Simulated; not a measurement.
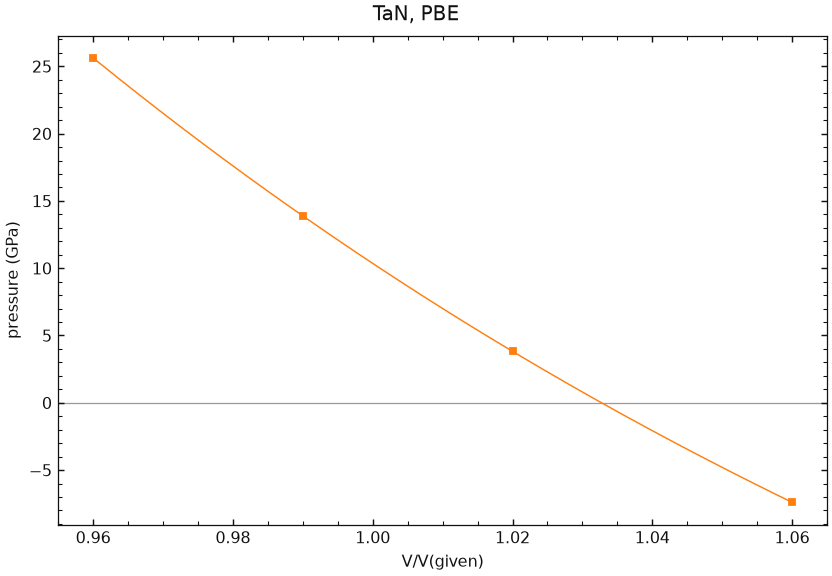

The picture above shows the pressure against V/V(given) for TaN, space group P6/mmm (No. 191).

The given structure:
```cif
data_structure
_symmetry_space_group_name_H-M 'P 1'
_symmetry_Int_Tables_number 1
_cell_length_a 5.1850
_cell_length_b 5.1850
_cell_length_c 2.9080
_cell_angle_alpha 90.000
_cell_angle_beta 90.000
_cell_angle_gamma 120.000
_cell_volume 67.70
loop_
_atom_site_label
_atom_site_type_symbol
_atom_site_fract_x
_atom_site_fract_y
_atom_site_fract_z
_atom_site_occupancy
Ta1 Ta 0.00000 0.00000 0.00000 1
Ta2 Ta 0.33333 0.66667 0.50000 1
Ta3 Ta 0.66667 0.33333 0.50000 1
N1 N 0.50000 0.00000 0.00000 1
N2 N 0.50000 0.50000 0.00000 1
N3 N 0.00000 0.50000 0.00000 1
```

Computed with an electronic-structure code: periodic Kohn-Sham DFT of a crystal at fixed atoms, scaled to the stated factor times the given cell; pressure positive in compression. Level: PBE.

method frozen-core PAW; relativity scalar; k mesh 5×5×8; occupations Fermi–Dirac; smearing width 0.03 eV; wave cutoff 420 eV; PAW set soft_2.

V(given) is 11.28 Å³/atom.

From this curve and the settings, what does the calculation give for the largest field gradient Vzz at the same points?

The largest field gradient Vzz rises from −46.905 1e21 V/m² at V/V(given) 0.96 to −45.784 1e21 V/m² at 1.06.

| V/V(given) | largest field gradient Vzz (1e21 V/m²) |
| --- | --- |
| 0.96 | −46.905 |
| 0.99 | −46.690 |
| 1.02 | −46.357 |
| 1.06 | −45.784 |

Limits of the calculation: field gradient without spin-orbit coupling on heavy atoms; no gap: field gradients move with the k mesh; no spin-orbit coupling on heavy atoms; the atomic fractions, and in a volume scan the shape, are frozen while scaling, which makes layered, chain and framework solids too stiff.

Cost: 4 timed runs behind this (inputs of 6 atoms) needed 2.6 to 3.6 s of wall time each, on 2 threads of Arm Neoverse V2. Launch command: `dft run input.yaml --threads 2 --pin off --max-ram 6144MiB --backend cpu --events-out ev --progress --plain --runs-dir out`. The hosts were shared with other jobs. The program was a development build.
